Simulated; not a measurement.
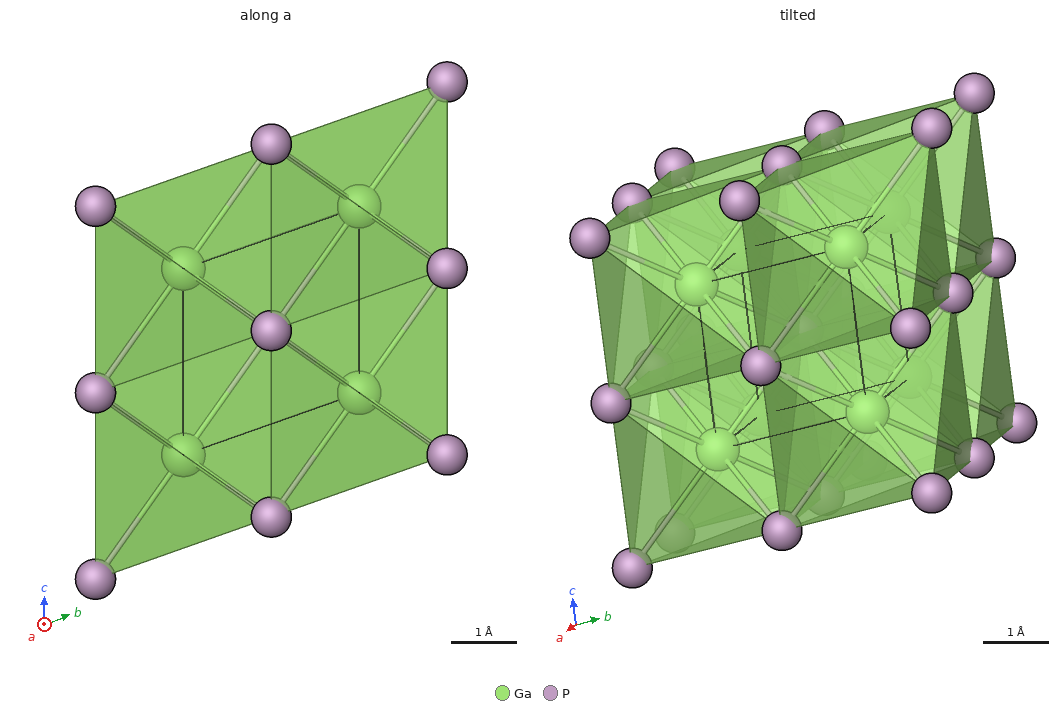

Polyhedral representation of a periodic structure, projected along the a axis and slightly off an axis. The lines enclose the simulation cell; boundary atoms appear with their images. Some neighbours outside the box are added.

The program read this input:
```yaml
crystal:
  lattice:
    - [0.0, 2.3580122323, 2.3580122323]
    - [2.3580122323, 0.0, 2.3580122323]
    - [2.3580122323, 2.3580122323, 0.0]
  atoms:
    - { symbol: Ga, position: [0.0, 0.0, 0.0] }
    - { symbol: P, position: [0.5, 0.5, 0.5] }
basis:
  ecutwfc: 420
kpoints:
  mp_grid: { grid: [16, 16, 16] }
hamiltonian:
  xc: pbe
scf:
  occupations: { method: gaussian, width: 0.1 }
output:
  forces: true
  stress: true
  eigenvalues: true
```
Run as:
```sh
dft run input.yaml --threads 1 --pin off --max-ram 1331MiB --backend cpu --events-out ev --progress --plain --runs-dir out
```

The calculation used DFT PBE, scalar-relativistic, plane waves, PAW, with E_cut = 420 eV, k-points on a 16×16×16 grid, Gaussian smearing of 0.1 eV, no spin polarisation.

Classify it as metallic or gapped, with the value.

No gap: in this calculation bands cross the Fermi level.

Would the cell expand or shrink if it could?

The computed pressure is 43.6 GPa (compressed: it would expand).

Starting structure: a structure listed in the Materials Project, with elements exchanged, so it need not be a known form of the compound. The cell was then strained or its atoms displaced on purpose. It was the input of a calculation with the program.

At this level of theory the cell isn't at rest (compressed, at 44 GPa), so its distances can differ from those at equilibrium, the more so the softer the solid.

Timing: the PBE single point behind this (2 atoms in its input) needed 2.3 s (wall time) on one thread (processor not recorded). The program was a development build.
